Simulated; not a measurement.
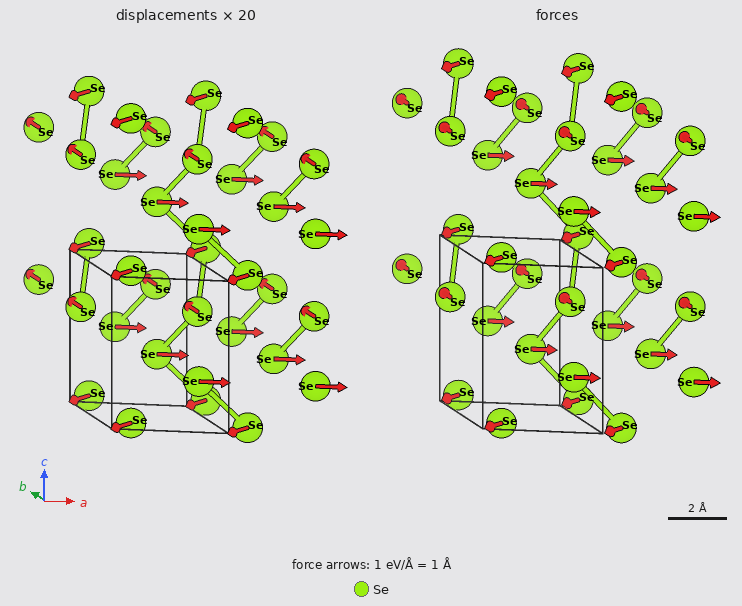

Left: a symmetric starting cell of Se (made from another compound by putting Se in place of Te), with red arrows for the displacements applied to it (without the part that the change of the cell carries along). Right: the displaced structure with the computed forces. Besides, the cell is strained by +8.8 % along c and +2.8 % across it (volume +15.1 %). The picture is a ball-and-stick view of the cell of the calculation, repeated 2 × 2 × 2 with one cell outlined, seen slightly off an axis.

Theory: DFT PBE, scalar-relativistic, plane waves, PAW. (plane-wave cutoff 420 eV; k-point mesh 12 × 12 × 8; occupations gaussian; smearing width 0.1 eV; no spin polarisation)

Question: How do the forces relate to the distortion?

Answer: Atoms are displaced by 0.06 Å relative to the cell. No relaxation follows. The starting cell wasn't computed here and needn't be at equilibrium, so the pressure needn't be due to the change alone. Some distances before and after: Se–Se 2.571 → 2.655 Å. The space group stays P3_121 (No. 152). The pressure is −7.7 GPa (not all of it need come from the change, since the unchanged cell can be under pressure at this level too). The principal stresses (compression positive) are −13.9 GPa along c and −4.6 GPa across it. The largest forces, 0.96 eV/Å, act on 3 Se atoms of the calculation's cell. The forces point along the displacements, not back (cosine 1.00).

The PBE single point behind this (3 atoms in its input) took 13 s on one thread (processor not recorded). Launch command: `dft run input.yaml --threads 1 --pin off --max-ram 1331MiB --backend cpu --events-out ev --progress --plain --runs-dir out`. The program was a development build.
